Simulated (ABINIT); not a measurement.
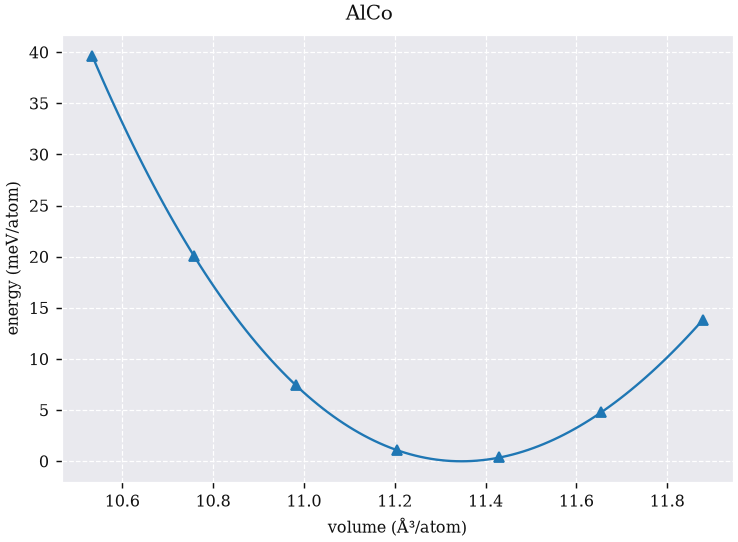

The picture above shows the energy against volume for AlCo, space group Pm-3m (No. 221).

The given structure:
```cif
data_structure
_symmetry_space_group_name_H-M 'P 1'
_symmetry_Int_Tables_number 1
_cell_length_a 2.8194
_cell_length_b 2.8194
_cell_length_c 2.8194
_cell_angle_alpha 90.000
_cell_angle_beta 90.000
_cell_angle_gamma 90.000
_cell_volume 22.41
loop_
_atom_site_label
_atom_site_type_symbol
_atom_site_fract_x
_atom_site_fract_y
_atom_site_fract_z
_atom_site_occupancy
Co1 Co 0.50000 0.50000 0.50000 1
Al1 Al 0.00000 0.00000 0.00000 1
```

Calculation (ABINIT 10.8.3): plane-wave DFT, collinear spins; energies at scaled volumes of the given cell, shape and fractions fixed, counted from the fit's minimum, third-order Birch-Murnaghan fit. Level: r2SCAN, collinear spin.

- k mesh: 6×6×6
- occupations: Fermi–Dirac
- smearing width: 0.05 eV
- potentials: JTH PAW PBE v2.0
- wave cutoff: 843.6 eV
- program settings: ecut fine grid 1442.2 eV

This calculation gives: equilibrium volume 11.35 Å³/atom and bulk modulus 192 GPa.

Now Al is replaced by Ti on all its sites, which gives TiCo in the same structure. The second calculation uses k mesh 5×5×5. What happens?

The equilibrium volume rises from 11.35 to 13.42 Å³/atom (+18 %) and the bulk modulus falls from 192 to 160 GPa (−17 %).

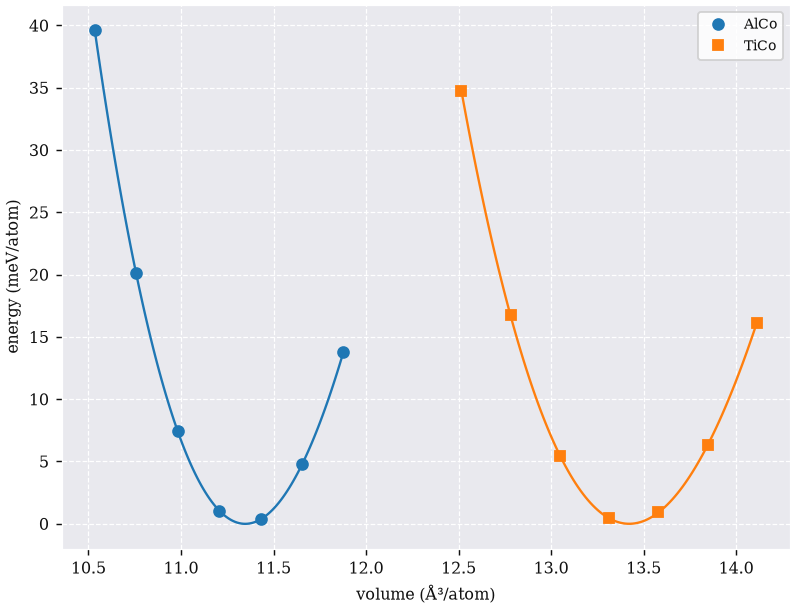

The two results together.

For both, limits of the calculation: coarse k mesh; pressures at fixed basis lie under the slope of the energies.

V0 and the bulk modulus come from third-order Birch–Murnaghan fits.

Time and hardware: of two timed runs behind this (r2SCAN equation of state; inputs of 2 atoms), the shorter took 3.2 min of wall time and the longer 6 min, on 4 MPI ranks of Arm Neoverse V2 or Intel Xeon 6975P-C (Granite Rapids). Launch command: `mpirun --bind-to none -np 4 abinit run.abi > log 2>&1`. The hosts were shared with other jobs.
